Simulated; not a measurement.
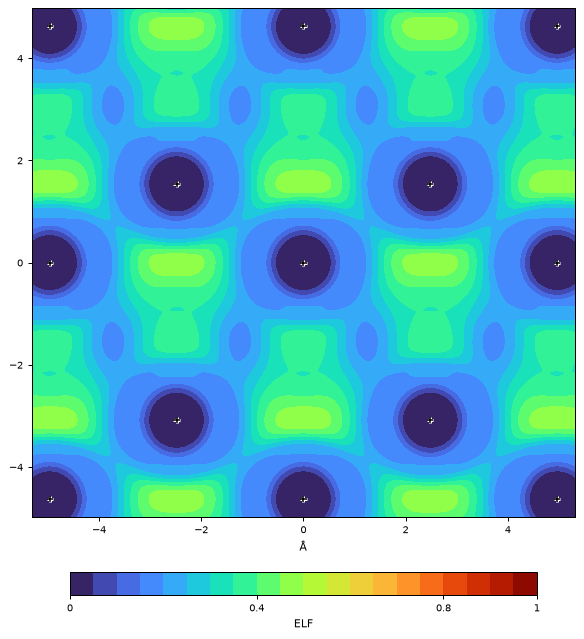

The electron localisation function on a plane through atoms (crosses mark nuclei in the plane).

Theory: DFT r2SCAN, plane waves, PAW.

Candidates:
A. BN, a = 2.50 Å, b = 2.50 Å, c = 10.12 Å, α = 90.00°, β = 90.00°, γ = 120.00°. Space group R3m; a cell that goes back to a database of computed crystals (as listed there, or changed since), not necessarily the ambient phase.
B. Zn, a = 2.67 Å, b = 2.67 Å, c = 4.97 Å, α = 90.00°, β = 90.00°, γ = 120.00°. Space group P6₃/mmc; computed pressure about −5 GPa in this cell.
C. CdS, a = 4.17 Å, b = 4.17 Å, c = 6.74 Å, α = 90.00°, β = 90.00°, γ = 120.00°. Space group P6₃mc.

### Which candidate gave the map?

Candidate B: Zn on the (110) plane of the conventional cell, which holds Zn. Zn–Zn (2.92 Å): the ELF is about 0.25 at the midpoint (no localised pair shows between them).

Cost: 3 timed runs behind this (inputs of 2 to 4 atoms) took 13 to 35 s of wall time each, on one thread of various Arm Neoverse and Intel Xeon processors. The hosts were shared, so the times are rough. The program was a development build.
